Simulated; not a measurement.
System: TaRu, space group P4/mmm (No. 123).

The given structure:
```xyz
4
Lattice="-3.0235 0.0000 0.0000 0.0000 3.0235 3.3872 0.0000 3.0235 -3.3872" Properties=species:S:1:pos:R:3 pbc="T T T"
Ta   -1.5117    4.5352   -1.6936
Ta   -1.5117    1.5117   -1.6936
Ru   -3.0235    0.0000    0.0000
Ru   -3.0235    3.0235    0.0000
```

Displacement pattern for amplitude 1 (x, y, z for each atom, in the order of the cell):
```json
{"atom": "Ta1", "x": "0.00", "y": "0.00", "z": "-0.56"}
{"atom": "Ta2", "x": "0.00", "y": "0.00", "z": "-0.56"}
{"atom": "Ru3", "x": "0.00", "y": "0.00", "z": "1.00"}
{"atom": "Ru4", "x": "0.00", "y": "0.00", "z": "1.00"}
```

Computed with an electronic-structure code: a normal mode of the cell frozen into a crystal at growing amplitude, by plane-wave density functional theory with PAW datasets, free energies less that of the undisturbed cell; scalar-relativistic. Level: PBEsol, no spin polarisation.

- wave cutoff: 420 eV
- k mesh: 20×14×14
- occupations: Gaussian
- smearing width: 0.15 eV
- k shift: (0, 0, 0) (mesh steps)
- start: relaxed

The points at mode amplitude −0.15, −0.05, 0.1 and 0.2 follow from computed ones by symmetry.

Describe the result: the energy change and force along the mode against mode amplitude. The mode amplitude takes the values −0.200, −0.150, −0.100, −0.050, 0.000, 0.025, 0.050, 0.075, 0.100, 0.125, 0.150, 0.175, 0.200 Å.

The energy rises on both sides of the starting structure, which is therefore the lowest of these points. The energy change is 649.9 meV/cell at mode amplitude −0.200 Å and 649.9 meV/cell at 0.200 Å; the lowest computed point is at mode amplitude 0.000 Å (0.0 meV/cell), and no other minimum shows. The force along the mode falls from 7.4 eV/Å at mode amplitude −0.200 Å to −7.4 eV/Å at 0.200 Å, and changes sign near 0.000 Å. The phonon wavenumber is 146 cm⁻¹.

```
mode amplitude, largest move (Å)  energy change (meV/cell)  force along the mode (eV/Å)
                          -0.200                     649.9                          7.4
                          -0.150                     339.2                          5.1
                          -0.100                     138.7                          3.0
                          -0.050                      31.9                          1.3
                           0.000                       0.0                          0.0
                           0.025                       7.8                         -0.6
                           0.050                      31.9                         -1.3
                           0.075                      74.6                         -2.1
                           0.100                     138.7                         -3.0
                           0.125                     226.2                         -4.0
                           0.150                     339.2                         -5.1
                           0.175                     479.6                         -6.2
                           0.200                     649.9                         -7.4
```

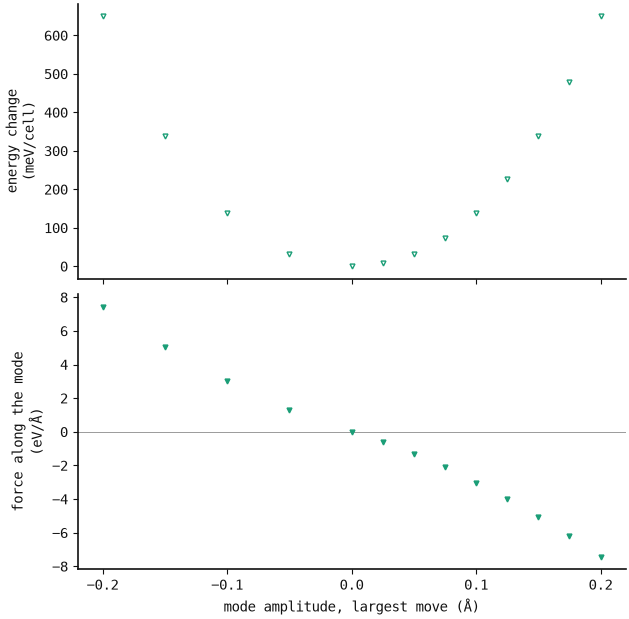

Time and hardware: 9 of the runs behind this (PBEsol single point; inputs of 4 atoms) needed 17 to 37 s of wall time each (median 30 s), on 2 threads of Intel Xeon 6975P-C (Granite Rapids). Launch command: `dft run input.yaml --threads 2 --pin off --max-ram 5120MiB --backend cpu --events-out ev --progress --plain --runs-dir out`. The hosts were shared with other jobs. The program was a development build.
